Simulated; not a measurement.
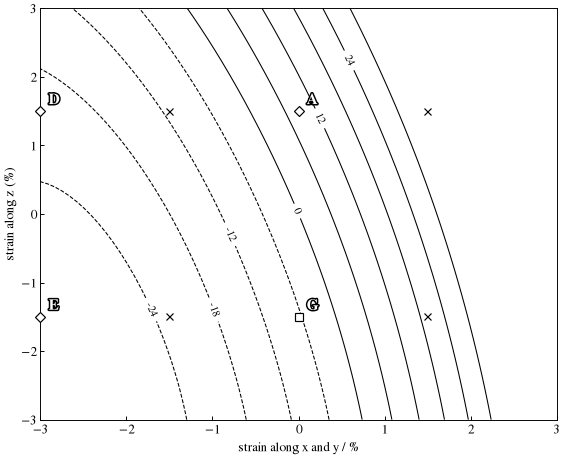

BaO (P4/nmm, No. 129; 4 atoms in the cell). The cell is strained homogeneously, by one strain along x and y and another along z, with fractional coordinates fixed (x along [1 0 0], z along [0 0 1] of the conventional cell). First axis: strain along x and y. Second axis: strain along z. The grid has 5 × 5 points. At 4 points there is no value. Points are written as (first, second). Energies are in meV/atom, from the unstrained cell. The reference cell is the one listed in the database, not relaxed at this level. Level of theory: DFT PBEsol, scalar-relativistic, plane waves, PAW. Settings: cutoff 420 eV, k-mesh 6×6×6, gaussian smearing 0.05 eV, no spin polarisation.

Drawn: contour lines labelled in meV/atom (none above 30), crosses at grid points without a value, lettered points. Between grid points the surface is interpolated.

**Is E the lowest point of the computed grid?**

No. E lies 0.30 meV/atom above the lowest grid point, which is at (−3.0 %, −3.0 %).

**What kind of point is each of A, G: minimum, saddle, maximum or slope?**

A: on a slope; G: on a slope. (In these two coordinates alone; a stationary point may lie a little off the grid point.)
